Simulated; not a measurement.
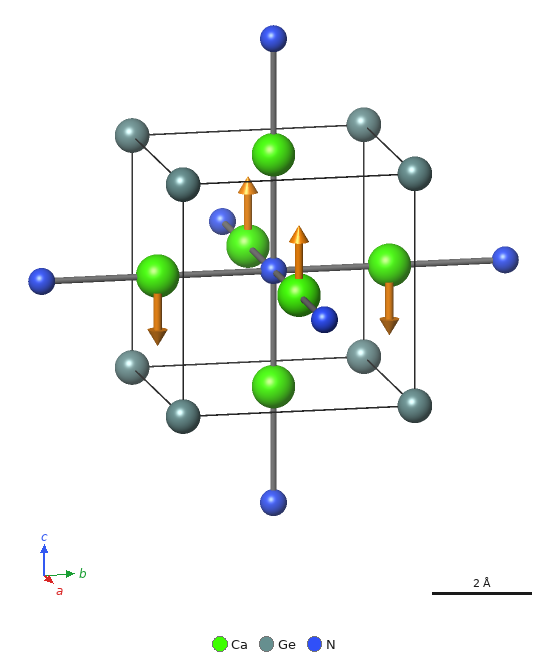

One vibrational mode of crystalline Ca₃GeN at the zone centre. The orange arrows are the displacements of the atoms (eigenvector over the root of the mass), of arbitrary overall length and sign. The picture is a ball-and-stick view of the cell of the calculation, seen slightly off an axis. Only the shorter bonds are drawn.

All numbers below come from an electronic-structure code, DFT PBE, scalar-relativistic, plane waves, PAW. Set-up: plane-wave cutoff 420 eV; k-point mesh 8 × 8 × 8; occupations fermi dirac; smearing width 0.15 eV; no spin polarisation.

The frequencies depend somewhat on the k-mesh and the smearing.

What mode is this, and where does it lie in the spectrum?

This is the T₂u mode (triply degenerate; one member of the set is drawn) at 133 cm⁻¹, optical level 2 of 4, counted from below, silent by symmetry (neither infrared- nor Raman-active). The Ge and N atoms stay at rest; all motion is along c; atoms of one kind move against one another, with no net shift of their sublattice.

The PBE phonon run behind this took 6.8 min (wall time) on one thread of AMD EPYC 9R45 (Zen 5), with a peak memory of 1.4 GiB. The command was `dft run input.yaml --threads 1 --pin off --max-ram 2560MiB --backend cpu --events-out ev --progress --plain --runs-dir out`. The host was shared, and the program was a development build.
